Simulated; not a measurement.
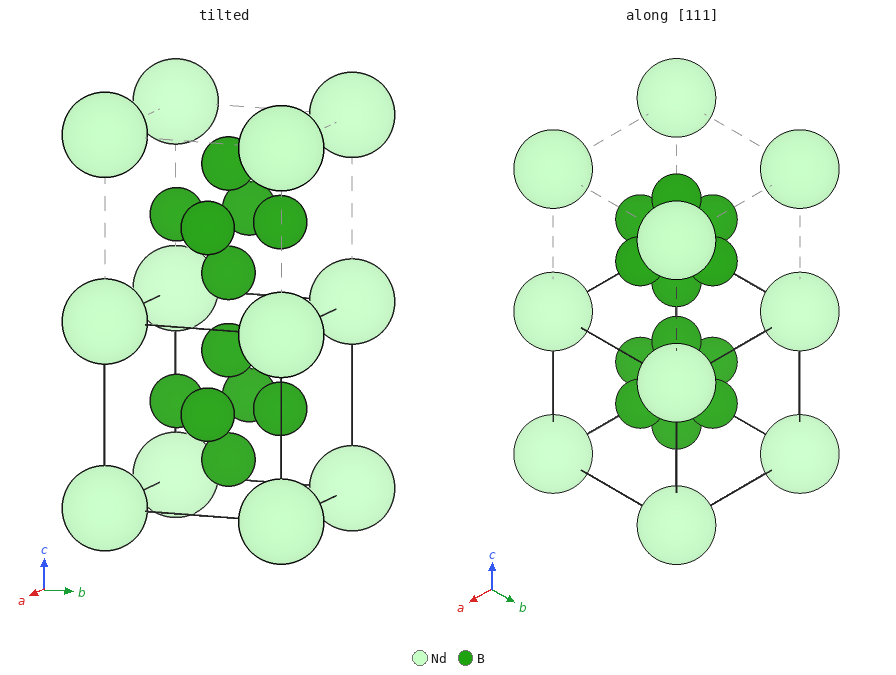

An orthographic spheres-only view of the structure, slightly off an axis and along [111]. The picture spans 1×1×2 cells, one conventional unit cell being drawn with solid lines. Cell: a = 4.177 Å, b = 4.177 Å, c = 4.177 Å, α = 90.00°, β = 90.00°, γ = 90.00°.

The stoichiometry is NdB₆. Its lattice is primitive cubic, its space group Pm-3m (No. 221). Its structure type: CaB₆ type. It has 7 atoms to the cell (1 Nd, 6 B). About every Nd there are 24 B at about 3.1 Å. About every B there are five B and four Nd (about 1.7 Å to B, 3.1 Å to Nd).

The structure is a structure as deposited in the Crystallography Open Database, scaled to 103.6 % of the listed volume; no relaxation was done. The program was used for an electronic-structure calculation on it.

At this level of theory the cell isn't at rest (stretched, at -5 GPa and force components up to 1.7 eV/Å), so its distances can differ from those at equilibrium, the more so the softer the solid.

Timing: the run behind this (7 atoms in its input) needed 2.2 min on one thread of Intel Xeon Platinum 8559C (Emerald Rapids). The host was shared with other jobs. The program was a development build.
